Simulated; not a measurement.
## Geometry relaxation, with input and output: GaAs

System: GaAs (F-43m, 2 atoms in the cell).
Method: DFT PBE, scalar-relativistic, plane waves, PAW, no spin polarisation.

The structure derives from a Materials Project entry. It belongs to a series of runs on one base structure; here: relaxed at 10 GPa. Figures and captions count atoms from 1; the log counts them from 0 in places.

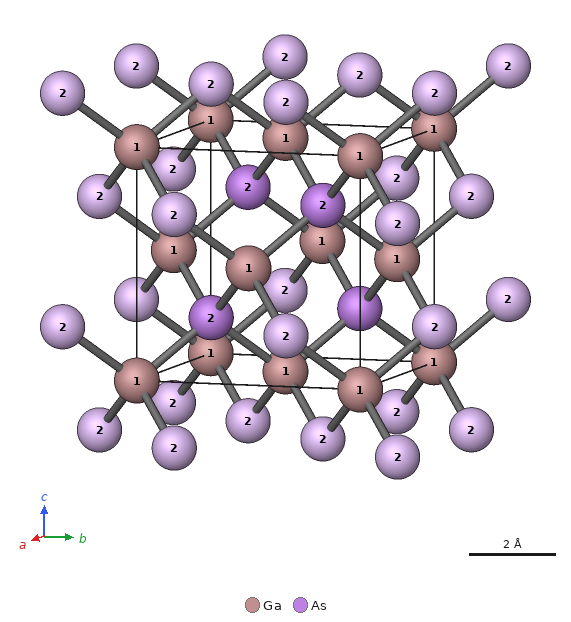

Figure 1. The input geometry (ball-and-stick view of the cell 4 times as large as that of the calculation, set on its symmetry axes, seen slightly off an axis; neighbours outside the cell are drawn fainter; atoms are numbered from 1 in the order of the input). Near neighbours in the crystal (not all of them lie inside the picture): Ga has 4 As at 2.38 Å; As has 4 Ga at 2.38 Å.

Summary:

```tsv
quantity	value
outcome	converged
space group (tolerance 0.01 Å)	F-43m (216)
electrons treated	28
free energy	−8639.7066 eV
Fermi energy	9.794 eV
gap on the k-point mesh	1.09 eV
pressure	10.02 GPa
final volume	41.91 Å³
largest force (length of the vector) at the end	under 0.001 eV/Å
final cell	a = 3.899 Å, b = 3.899 Å, c = 3.899 Å, α = 60.00°, β = 60.00°, γ = 60.00°
hardware	1 thread of Intel Xeon (Granite Rapids), 32 GiB of memory available, shared host
wall time	9.1 s
peak memory	0.43 GiB
```

Notes:

The cell was relaxed to the target pressure of the input; what is minimised is then the enthalpy E + pV.

The input:
```yaml
crystal:
  lattice:
    - [0.0, 2.7531936927, 2.7531936927]
    - [2.7531936927, 0.0, 2.7531936927]
    - [2.7531936927, 2.7531936927, 0.0]
  atoms:
    - { symbol: Ga, position: [0.0, 0.0, 0.0] }
    - { symbol: As, position: [0.25, 0.25, 0.25] }
basis:
  ecutwfc: 420
kpoints:
  mp_grid: { grid: [10, 10, 10] }
hamiltonian:
  xc: pbe
scf:
  occupations: { method: gaussian, width: 0.01 }
output:
  forces: true
  stress: true
  eigenvalues: true
  write_density: true
  write_potential: true
  elf: true
  volumetric_format: npy
relax:
  adjacent_minimum: "off"
  f_tol: 0.008
  max_steps: 50
  cell: { stress_tol: 0.08, p_target: 10.0 }
```

Command:
```bash
dft run input.yaml --threads 1 --pin off --max-ram 2560MiB --backend cpu --events-out ev --progress --plain --runs-dir out
```

The program's output:
```
Engine: dft, x86_64-unknown-linux-gnu
Pseudopotentials: kind: paw
Pseudopotential: Ga, paw, valence charge 13, recommended cutoff 420 eV (normal), Ga.paw
Pseudopotential: As, paw, valence charge 15, recommended cutoff 420 eV (normal), As.paw
Functional definition: PBE
  parameter kappa = 0.804
  parameter beta = 0.06672455060314922
  exchange = pbe_x(kappa = kappa, mu = beta*pi^2/3)
  correlation = pbe_c(beta = beta)
Crystal: 2 atoms, lattice volume = 41.739 Å³
Basis set: ecut = 420 eV, 869 PW (Γ), exchange–correlation on 54×54×54 points (8 copies of the dense FFT grid, shifted against one another)
Bands: 18, of which v1, the nominal top of the filled ones, is band 14 counted from 1 (13 counted from 0)
Symmetry: 24 space group operations
Space group: F-43m (ITA 216), of the structure as read, at distance tolerance 3.5e-5 Å
k-points: 47 of 1000 (time reversal used)
Non-local potential: Ga, projectors of the file, l = 0: 2, l = 1: 2, l = 2: 3, l = 3: 1
Non-local potential: As, projectors of the file, l = 0: 2, l = 1: 2, l = 2: 3, l = 3: 1
PAW form: soft (Blöchl's): semilocal exchange-correlation on the pseudo side does not see the compensation charge
PAW one-centre angular grid: Ga, 590 points (default); XC on 64 Gauss nodes
PAW one-centre angular grid: As, 590 points (default); XC on 64 Gauss nodes
Initial density: superposition of atomic densities (neutral atoms: chi_scale 0, normalization atom), corrected by the library's trained network
Initial wavefunctions: pseudopotential atomic-orbital guess
Functional: x = pbe(κ = 0.804, μ = 0.2195149727645171), c = pbe(β = 0.06672455060314922)
SCF iter   1: F=—  HF=-8639.696679 eV  |F-HF|=—  |Δ(HF+E_count)|=         —  Δρ=1.71e-3  dr2=1.95e-3  ethr=1.77e-3  ⟨swp⟩=6.0  Hψ=4102  notcnv=0
preconditioner: auto → none  [insulator: Δε(μ)=1.119 eV  Ē_g=15.881 eV  σ=0.010 eV  W_gap=1.00  n_scr=14 (ndim 8)  ℏωp=24.4 eV  f_vac=0.069  D(μ)=0.00/eV (n_scr^D=0)  ε∞_Penn≈3.4]
SCF iter   2: F=—  HF=-8639.695696 eV  |F-HF|=—  |Δ(HF+E_count)|=   9.83e-4  Δρ=9.65e-4  dr2=2.72e-4  ethr=6.98e-6  ⟨swp⟩=2.1  Hψ=1842  notcnv=0
SCF iter   3: F=—  HF=-8639.695593 eV  |F-HF|=—  |Δ(HF+E_count)|=   1.03e-4  Δρ=2.48e-4  dr2=2.59e-5  ethr=9.72e-7  ⟨swp⟩=2.0  Hψ=1457  notcnv=0
SCF iter   4: F=—  HF=-8639.695609 eV  |F-HF|=—  |Δ(HF+E_count)|=   1.66e-5  Δρ=1.06e-4  dr2=4.19e-6  ethr=9.25e-8  ⟨swp⟩=2.0  Hψ=1033  notcnv=0
SCF iter   5: F=—  HF=-8639.695615 eV  |F-HF|=—  |Δ(HF+E_count)|=   5.77e-6  Δρ=1.87e-5  dr2=1.24e-7  ethr=1.50e-8  ⟨swp⟩=2.0  Hψ=1274  notcnv=0
SCF iter   6: F=-8639.695615 eV  HF=-8639.695615 eV  |F-HF|=1.49e-9  |Δ(HF+E_count)|=   2.54e-7  Δρ=3.63e-6  dr2=4.60e-9  ethr=3.57e-10  ⟨swp⟩=9.0  Hψ=6049  notcnv=0
SCF 1 converged in 6 iterations: F = -8639.695615 eV  dr2 = 4.60e-9
  greatest PAW one-centre occupation: 0.999 electrons in one spin orbital (limit 2), on the As atom at site 1 (counted from 0), in its partial waves of l = 2
relax step   1: F+E_penalty+E_count = -8639.69561525 eV  Δ(F+E_penalty+E_count) = +0.000e0 eV  max|allowed force component| = 1.226e-16 eV/Å  Δτ_max = 0.0000 Å  P = +10.450 GPa  Ω = 41.739 Å³  (6 SCF iters, dr2 threshold 1.00e-7 eV, accepted)
Crystal: 2 atoms, lattice volume = 41.911 Å³
Initial density: handed on by an earlier stage of this run
Initial wavefunctions: those handed on with the density
iter 1 solved again at ethr=5.25e-8 eV; its pass at ethr=3.10e-3 eV (dr2=1.47e-5 eV) is discarded
SCF iter   1: F=—  HF=-8639.706544 eV  |F-HF|=—  |Δ(HF+E_count)|=         —  Δρ=1.72e-4  dr2=1.47e-5  ethr=5.25e-8  ⟨swp⟩=2.2  Hψ=4826  notcnv=0
preconditioner: auto → none  [insulator: Δε(μ)=1.094 eV  Ē_g=15.847 eV  σ=0.010 eV  W_gap=1.00  n_scr=14 (ndim 8)  ℏωp=24.3 eV  f_vac=0.060  D(μ)=0.00/eV (n_scr^D=0)  ε∞_Penn≈3.4]
SCF iter   2: F=—  HF=-8639.706542 eV  |F-HF|=—  |Δ(HF+E_count)|=   1.89e-6  Δρ=8.18e-5  dr2=2.75e-6  ethr=5.23e-8  ⟨swp⟩=1.9  Hψ=951  notcnv=0
SCF iter   3: F=-8639.706543 eV  HF=-8639.706543 eV  |F-HF|=1.73e-7  |Δ(HF+E_count)|=   8.53e-7  Δρ=1.54e-5  dr2=1.65e-7  ethr=7.14e-10  ⟨swp⟩=6.1  Hψ=5434  notcnv=0
SCF 2 converged in 3 iterations: F = -8639.706543 eV  dr2 = 1.65e-7
relax step   2: F+E_penalty+E_count = -8639.70654306 eV  Δ(F+E_penalty+E_count) = -1.093e-2 eV  max|allowed force component| = 2.111e-17 eV/Å  Δτ_max = 0.0000 Å  P = +10.017 GPa  Ω = 41.911 Å³  energy of the carried Pulay correction = -4.351e-5 eV  (3 SCF iters, dr2 threshold 2.00e-7 eV, accepted)
Initial wavefunctions: pseudopotential atomic-orbital guess (no wavefunctions were taken with the density)
iter 1 solved again at ethr=3.40e-7 eV; its pass at ethr=3.10e-3 eV (dr2=9.52e-5 eV) is discarded
SCF iter   1: F=—  HF=-8639.705624 eV  |F-HF|=—  |Δ(HF+E_count)|=         —  Δρ=3.38e-4  dr2=1.10e-6  ethr=3.40e-7  ⟨swp⟩=3.0  Hψ=6066  notcnv=0
preconditioner: auto → none  [insulator: Δε(μ)=1.094 eV  Ē_g=15.848 eV  σ=0.010 eV  W_gap=1.00  n_scr=14 (ndim 8)  ℏωp=24.3 eV  f_vac=0.060  D(μ)=0.00/eV (n_scr^D=0)  ε∞_Penn≈3.4]
SCF iter   2: F=—  HF=-8639.706351 eV  |F-HF|=—  |Δ(HF+E_count)|=   7.27e-4  Δρ=1.69e-4  dr2=2.73e-7  ethr=3.94e-9  ⟨swp⟩=2.9  Hψ=1429  notcnv=0
SCF iter   3: F=—  HF=-8639.706580 eV  |F-HF|=—  |Δ(HF+E_count)|=   2.29e-4  Δρ=3.02e-5  dr2=3.36e-8  ethr=9.76e-10  ⟨swp⟩=2.0  Hψ=1266  notcnv=0
SCF iter   4: F=—  HF=-8639.706587 eV  |F-HF|=—  |Δ(HF+E_count)|=   6.99e-6  Δρ=2.90e-6  dr2=2.24e-9  ethr=1.20e-10  ⟨swp⟩=2.0  Hψ=1458  notcnv=0
SCF iter   5: F=—  HF=-8639.706587 eV  |F-HF|=—  |Δ(HF+E_count)|=   1.65e-8  Δρ=6.32e-7  dr2=8.97e-11  ethr=8.00e-12  ⟨swp⟩=2.0  Hψ=1269  notcnv=0
SCF iter   6: F=-8639.706587 eV  HF=-8639.706587 eV  |F-HF|=3.27e-11  |Δ(HF+E_count)|=   1.11e-9  Δρ=1.80e-7  dr2=1.15e-11  ethr=1.00e-12  ⟨swp⟩=5.9  Hψ=3855  notcnv=0
SCF 3 converged in 6 iterations: F = -8639.706587 eV  dr2 = 1.15e-11
relax step   3: F+E_penalty+E_count = -8639.70658717 eV  Δ(F+E_penalty+E_count) = -4.411e-5 eV  max|allowed force component| = 3.531e-17 eV/Å  Δτ_max = 0.0000 Å  P = +10.017 GPa  Ω = 41.911 Å³  stress off target by 1.74e-2 GPa  SCF on the basis re-selected at this cell (its energy is not comparable with the rows above)  (6 SCF iters)
```

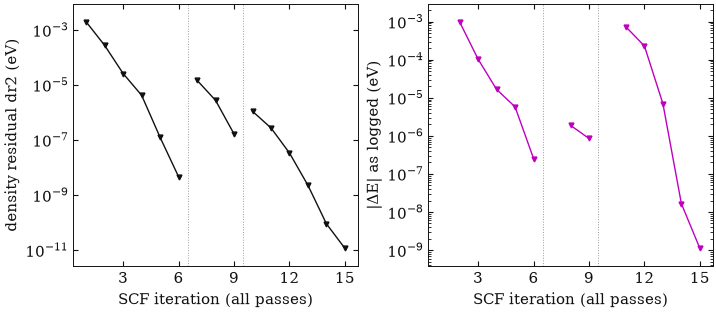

Figure 2. Convergence of the self-consistent field: density residual dr2 and size of the energy change against the SCF iteration. The dotted lines part the SCF passes of the relaxation: geometry steps, rejected trials and re-solves on a re-selected basis. The passes take 6, 3 and 6 iterations.

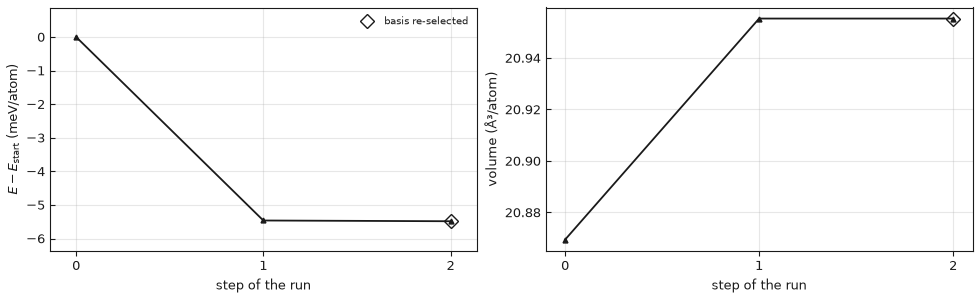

Figure 3. Progress of the relaxation, step by step (the first geometry is step 0 here and step 1 in the log). The atoms keep their places relative to the cell (all moves are under 0.005 Å). Cell: a = b = c 5.506 → 5.514 Å (+0.1 %). Volume +0.4 %. The space group stays F-43m (No. 216). The energy falls by 5.5 meV per atom in 1 geometry step. All forces vanish by symmetry, so only the cell relaxes. Pressure: 10.45 GPa at the start and 10.02 GPa at the end. A last SCF at the same geometry on a re-selected plane-wave basis shifts the energy by next to nothing (0.0 meV per atom).

```
basis re-selected at this cell: Δ(F+E_penalty+E_count) = -4.411e-5 eV, ΔP = +0.000 GPa vs the last step (what re-selecting the basis moved, of the pressure what is left beyond the Pulay correction that the steps carried, after the strain that the cell walked since its last selection, with what the two solves' SCF thresholds leave and, on support functions, any second-order correction that the steps lacked; it is no measure of the basis error at this ecutwfc). This SCF's stress stands 1.74e-2 GPa from its target on what of the cell is left free (relax.cell.stress_tol is 8.00e-2 GPa) and its largest allowed force component is 3.53e-17 eV/Å (relax.f_tol is 8.00e-3 eV/Å): within both
SCF converged after 6 iterations
Free energy (F): -8639.706587 eV
Harris-Foulkes:  -8639.706587 eV  (|F-HF|=3.27e-11)
Internal energy: -8639.706587 eV  (E = F + TS)
E sigma→0 (E₀):  -8639.706587 eV
Fermi energy:    9.794191 eV
--- Per-component energies (eV) ---
  E_band       = -286.755749
  E_kinetic    = 221.692957
  E_local      = -3804.907486  (includes V_loc(G=0)·N_el)
  E_nonlocal   = -245.955888
  E_hartree    = 1930.026294
  E_xc         = -149.678932
  E_vxc        = -139.113469  (∫ρ·V_xc dr)
  E_paw        = -3823.747417  (= ΣΔE_a)
  E_vpaw       = -178.524477  (= ΣTr[D̂ρ^β])
  E_aug_tail   = -0.000124  (compensation charges beyond the density's cutoff)
  E_ewald      = -2767.135992
  E_smearing   = -0.000000  (= −TS)
  E_closure    = 0.000000  (closes the sum)
  Σ components = -8639.706587   (vs F -8639.706587, Δ=0.00e0)
--- Forces (eV/Å), atoms counted from 1 ---
  atom   1  Ga     0.00000000    -0.00000000    -0.00000000
  atom   2  As    -0.00000000     0.00000000     0.00000000
  max |Σ_I F_I| component: 5.89e-17 eV/Å
--- Stress (GPa, compression-positive) ---
       10.017374       0.000000       0.000000
        0.000000      10.017374       0.000000
        0.000000       0.000000      10.017374
  P = ⅓ Tr σ = 10.0174 GPa (100.174 kbar)
--- Band table (eV; the first three rows and the last of 47) ---
  k-point 0: bands = ["-25.9905", "-25.9905", "-25.9905", "-25.9777", "-25.9777", "-5.6851", "-5.6851", "-5.6851", "-5.5856", "-5.5856", "-4.0480", "9.2474", "9.2474", "9.2474", "10.3409", "13.0011", "13.0011", "13.0011"]
  k-point 1: bands = ["-25.9905", "-25.9904", "-25.9904", "-25.9776", "-25.9776", "-5.6987", "-5.6820", "-5.6820", "-5.5858", "-5.5858", "-3.9157", "7.7879", "9.0683", "9.0683", "11.1382", "13.2613", "13.2613", "13.3451"]
  k-point 2: bands = ["-25.9904", "-25.9901", "-25.9901", "-25.9775", "-25.9775", "-5.7304", "-5.6746", "-5.6746", "-5.5858", "-5.5858", "-3.5374", "5.8625", "8.6877", "8.6877", "11.1149", "13.7561", "13.7561", "14.7289"]
  k-point 46: bands = ["-25.9905", "-25.9892", "-25.9880", "-25.9779", "-25.9767", "-5.8186", "-5.6414", "-5.6288", "-5.6017", "-5.5798", "-1.1325", "2.2665", "5.4262", "5.6000", "13.1984", "13.4879", "15.8112", "16.1408"]
--- Relaxed structure (2 steps of the walk, 2 accepted, 1 SCFs on fresh bases) ---
  F+E_penalty+E_count = -8639.70658717 eV   max|allowed force component| = 3.531e-17 eV/Å   (the final SCF, on the basis selected at the relaxed cell)
  cell:  # Å, volume = 41.9106 Å³
    - [1.3630120187995704e-33, 2.756965565190593, 2.756965565190593]
    - [2.756965565190593, 3.6941447238493026e-33, 2.756965565190593]
    - [2.756965565190593, 2.756965565190593, 2.9680542091616807e-33]
  atoms:
    - { symbol: Ga, position: [-4.954974220998047e-34, 4.838386592268682e-34, 5.421324735915511e-34] }
    - { symbol: As, position: [0.24999999999999997, 0.24999999999999997, 0.24999999999999997] }
```

Trajectory as extended XYZ (Å, eV, eV/Å), 3 frames, from step=1 to step=3:
```
2
Lattice="0.0000 2.7532 2.7532 2.7532 0.0000 2.7532 2.7532 2.7532 0.0000" Properties=species:S:1:pos:R:3:forces:R:3 step=1 energy=-8639.69562 pressure_GPa=10.45
Ga    0.0000    0.0000    0.0000    0.0000   0.0000   0.0000
As    1.3766    1.3766    1.3766    0.0000   0.0000   0.0000
2
Lattice="0.0000 2.7570 2.7570 2.7570 0.0000 2.7570 2.7570 2.7570 0.0000" Properties=species:S:1:pos:R:3:forces:R:3 step=2 energy=-8639.70654 pressure_GPa=10.02
Ga    0.0000    0.0000    0.0000    0.0000   0.0000   0.0000
As    1.3785    1.3785    1.3785    0.0000   0.0000   0.0000
2
Lattice="0.0000 2.7570 2.7570 2.7570 0.0000 2.7570 2.7570 2.7570 0.0000" Properties=species:S:1:pos:R:3:forces:R:3 step=3 energy=-8639.70659 pressure_GPa=10.02
Ga    0.0000    0.0000    0.0000    0.0000   0.0000   0.0000
As    1.3785    1.3785    1.3785    0.0000   0.0000   0.0000
```

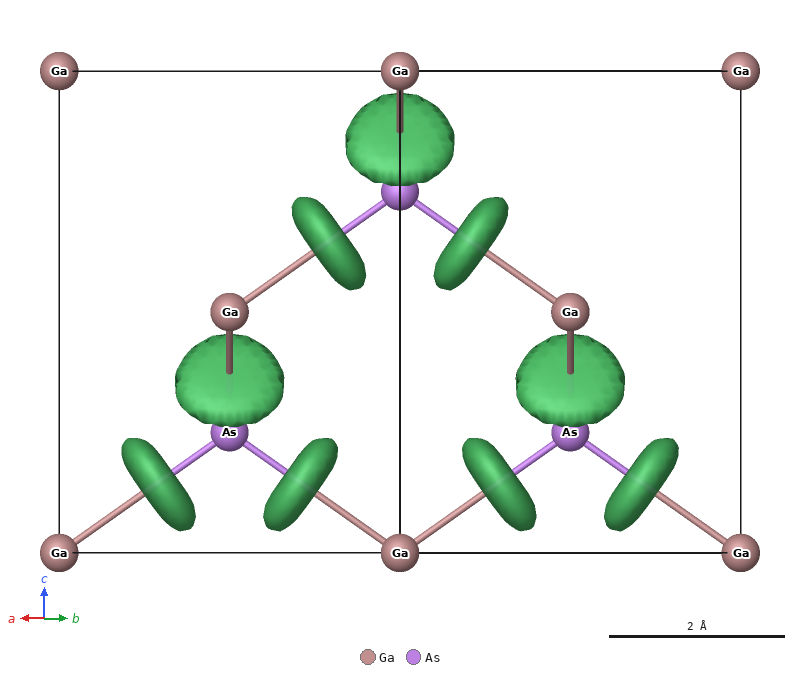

Figure 4. Isosurface of the electron localisation function at 0.7 (green), seen along [110]. Only the valence region is drawn (cores and ρ < 0.01 e/Å³ removed). Sticks mark near contacts. The outline is the cell set on symmetry axes. The plotted fields are those of the smooth pseudo-waves, so they aren't physical inside the PAW spheres.

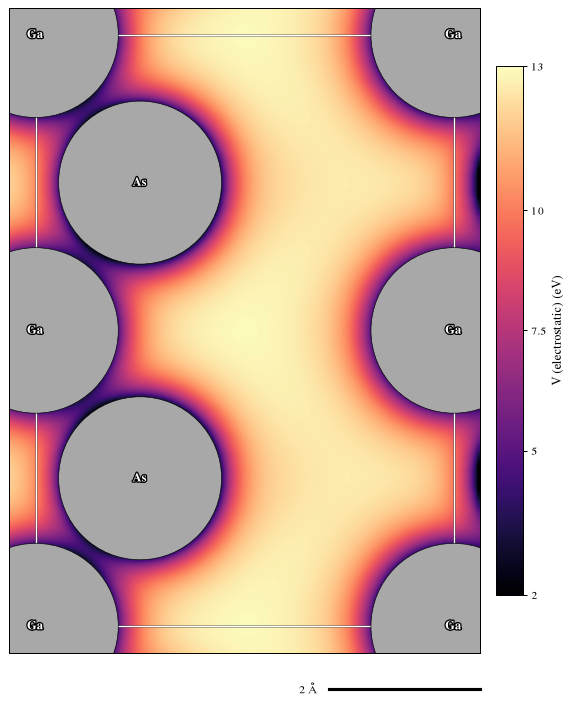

Figure 5. Electrostatic potential (local pseudopotential plus Hartree) felt by an electron on the (101) plane of the conventional cell. Grey discs, where drawn, cover atomic cores. The section cuts through Ga and As sites. Outside the cores the potential energy rises away from the atoms and is highest about 2.4 Å from the nearest atoms; outside the discs it spans about 11 eV, and its zero is arbitrary.
